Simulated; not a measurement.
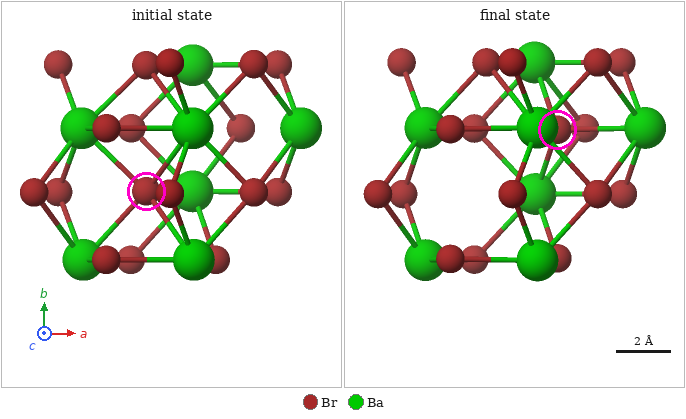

The two relaxed end points of a path for a defect cell of composition Ba8Br15 with a Br vacancy (23 atoms in the cell). Style: ball-and-stick. Shown: the atoms within 6.0 Å of the middle of the path, along the c axis. The moving atom is ringed, with any periodic copies. Bonds to atoms that aren't drawn are left out.

Computed with DFT, PAW plane waves, PBE.

Set-up: plane-wave cutoff 420 eV; k-point mesh 2 × 2 × 2; Gaussian smearing 0.1 eV; 3 movable images; climbing image; force threshold 0.1 eV/Å; iteration limit 40.

Start:
```xyz
23
Lattice="8.1928 0.0000 0.0000 0.0000 9.8124 0.0000 0.0000 0.0000 9.8193" Properties=species:S:1:pos:R:3 pbc="T T T"
Br    0.2291    1.1659    8.0715
Br    3.8292    3.6802    3.2295
Br    4.4110    1.1230    6.5702
Br    7.9971    3.6800    1.6587
Ba    2.0350    1.2350    1.1861
Ba    2.0656    3.6802    6.0131
Ba    6.1425    1.1266    3.7653
Ba    6.1841    3.6802    8.6580
Br    1.1223    1.1515    4.2683
Br    2.9183    3.6803    9.0769
Br    5.2905    1.2112    0.6744
Br    6.9981    3.6800    5.5602
Br    0.2291    6.1945    8.0716
Br    3.8531    8.5863    3.2918
Br    4.4109    6.2370    6.5704
Br    7.9397    8.5866    1.6726
Ba    2.0352    6.1253    1.1865
Ba    1.9896    8.5863    6.1669
Ba    6.1421    6.2334    3.7654
Ba    6.1393    8.5863    8.4978
Br    1.1219    6.2088    4.2685
Br    2.9282    8.5862    9.1894
Br    5.2907    6.1492    0.6743
```

End:
```
CELL_PARAMETERS angstrom
8.19281 0.00000 0.00000
0.00000 9.81237 0.00000
0.00000 0.00000 9.81930
ATOMIC_POSITIONS crystal
Br 0.03185 0.12514 0.82646
Br 0.47044 0.37607 0.32979
Br 0.52564 0.12513 0.67057
Br 0.97426 0.37501 0.17148
Ba 0.24877 0.12510 0.11541
Ba 0.24791 0.37394 0.61702
Ba 0.74421 0.12511 0.38631
Ba 0.75738 0.37282 0.88559
Br 0.13904 0.12516 0.42783
Br 0.36158 0.37842 0.92596
Br 0.64330 0.12512 0.07320
Br 0.84798 0.38086 0.57323
Br 0.03180 0.62513 0.82803
Br 0.47046 0.87417 0.32982
Br 0.84803 0.86943 0.57326
Br 0.97421 0.87525 0.17147
Ba 0.24862 0.62517 0.11871
Ba 0.24794 0.87633 0.61697
Ba 0.74897 0.62517 0.37801
Ba 0.75736 0.87744 0.88559
Br 0.14603 0.62513 0.43151
Br 0.36157 0.87183 0.92594
Br 0.64433 0.62512 0.06668
```

Q: What barrier does the band find between them, and by what path?

A: The energy climbs by 0.67 eV to image 2 and then falls by 0.45 eV, so the end point sits at +0.22 eV. It is a vacancy jump: a nearby atom moves into the empty site and leaves its own site empty. A Br atom travels furthest, 3.55 Å from end to end, along [3 2 −1], on a path that bends up to 0.26 Å away from the straight line. At the highest image its nearest neighbour (Ba) is 3.10 Å away, against 3.30 Å at the start, and the surrounding atoms stand up to 0.35 Å off the mean of their end positions. The band converged in 6 iterations. The largest component of the band force went from 2.4 to 0.079 eV/Å. The climbing image converged on the top of the path. Its curvatures weren't checked. The force threshold of 0.1 eV/Å is loose, so the barrier is approximate.

Energies of the converged images:

| image | path (Å) | E (eV) |
| --- | --- | --- |
| 0 | 0.00 | 0.000 |
| 1 | 0.97 | 0.296 |
| 2 | 1.97 | 0.670 |
| 3 | 2.98 | 0.484 |
| 4 | 4.00 | 0.218 |

The geometry at the top of the path:

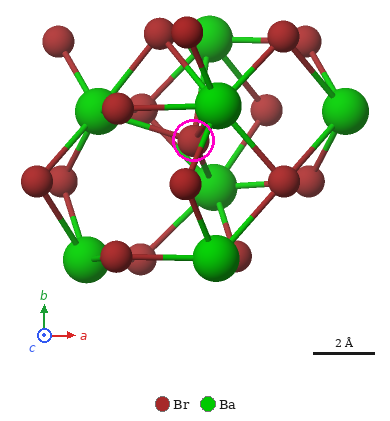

Limits of the set-up: the cell has an odd number of electrons but was run without spin polarisation; the k-point mesh may be coarse for a cell with partly filled bands; the periodic images lie only 8.2 Å apart, so the values are limited by the cell's size.

Timing: the run behind this (23 atoms in its input) took 6.2 min of wall time on 4 threads of Arm Neoverse V2, with a peak memory of 3.8 GiB. Launch command: `dft run input.yaml --threads 4 --pin off --max-ram 8192MiB --backend cpu --events-out ev --progress --plain --runs-dir out`. The host was shared with other jobs. The program was a development build.
